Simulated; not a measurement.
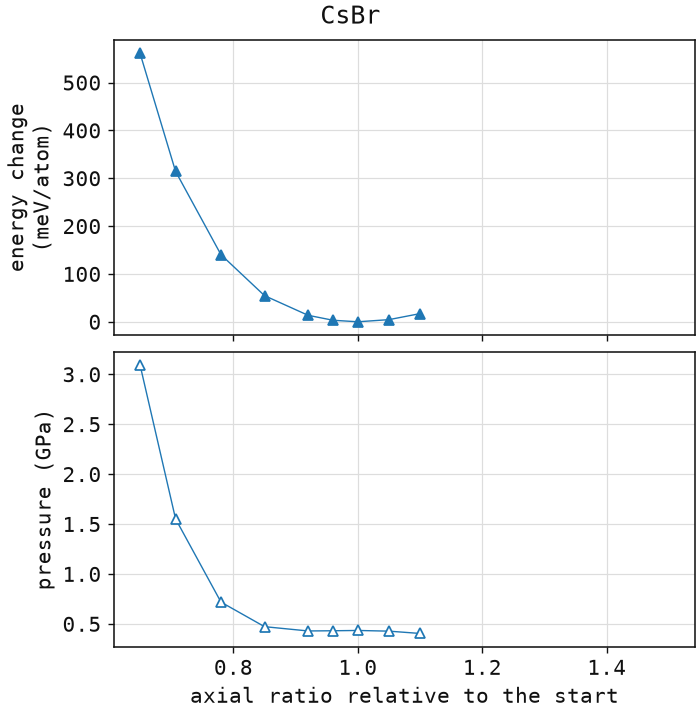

The picture above shows the energy change and pressure against relative axial ratio for CsBr, space group Pm-3m (No. 221).

Starting cell:
```yaml
crystal:
  lattice:
    - [4.28600, 0.00000, 0.00000]
    - [0.00000, 4.28600, 0.00000]
    - [0.00000, 0.00000, 4.28600]
  atoms:
    - { symbol: Cs, position: [0.00000, 0.00000, 0.00000] }
    - { symbol: Br, position: [0.50000, 0.50000, 0.50000] }
```

Calculation: deformation of a crystal at fixed volume, lengths along the axis scaled against those across it, fractional coordinates fixed, by plane-wave density functional theory with PAW datasets, free energies less that of the undisturbed cell, pressure positive in compression; scalar-relativistic. Level: r2SCAN, no spin polarisation.

```tsv
setting	value
wave cutoff	500 eV
k mesh	6×6×6
occupations	Gaussian
smearing width	0.05 eV
k shift	(0, 0, 0) (mesh steps)
start	as given
path	tetragonal
axis direction	(0, 0, 1) (Cartesian unit vector)
```

The points at relative axial ratio 1.200, 1.300, 1.414 and 1.500 are left out of the plot. What values does the calculation give there?

| axial ratio relative to the start | energy change (meV/atom) | pressure (GPa) |
| --- | --- | --- |
| 1.200 | 64 | 0.321 |
| 1.300 | 139 | 0.225 |
| 1.414 | 257 | 0.166 |
| 1.500 | 369 | 0.196 |

Limits of the calculation: reference crystal is not relaxed.

Timing: 13 of the runs behind this (r2SCAN single point; inputs of 2 atoms) took 4.8 to 13 s of wall time each (median 8.9 s), on one thread of AMD EPYC 7R43 (Zen 3) or Arm Neoverse N1. Launch command of the longest: `dft run input.yaml --threads 1 --pin off --max-ram 1228MiB --backend cpu --events-out ev --progress --plain --runs-dir out`. The hosts were shared, and the program was a development build.
